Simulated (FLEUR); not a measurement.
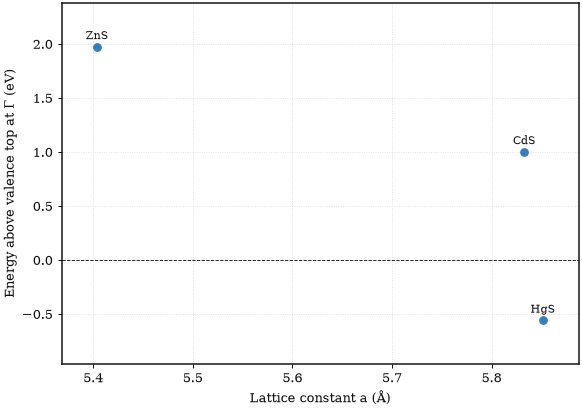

Lowest conduction level at Γ, counted from the valence-band top at Γ, for three zincblende crystals against the lattice constant, each in its database cell. A negative value at Γ means that the s-like level, then filled, lies under the p-like triplet: the bands are inverted and there is no gap. All by FLEUR with PBEsol, without spin-orbit coupling, no moments; potentials: all-electron.

Question: How does the value at Γ change from Zn to Hg?

Answer: ZnS 1.98, CdS 1.00 and HgS −0.56 eV: it falls at each step to the heavier element.

```
compound  a (Å)  k mesh  Γ (eV)
     ZnS  5.404   9×9×9    1.98
     CdS  5.833   8×8×8    1.00
     HgS  5.852   8×8×8   −0.56
```

LDA, GGA and most meta-GGA functionals understate gaps. The usual form of CdS is wurtzite, though both occur. HgS: spin-orbit coupling is left out, which matters for Hg. The usual form of HgS is cinnabar. Whether the bands of zincblende HgS are inverted is disputed; GW and measurements point to a positive gap. The cells aren't all at rest for this functional, so they lie at different pressures.

Time and hardware: 3 timed runs behind this (PBEsol single point; inputs of 2 atoms) took 1.8 to 3.3 min of wall time each, on one thread of various Arm Neoverse and Intel Xeon processors. Launch command: `inpgen -f crystal.txt -profile fastHighL; fleur_MPI`. The hosts were shared with other jobs.
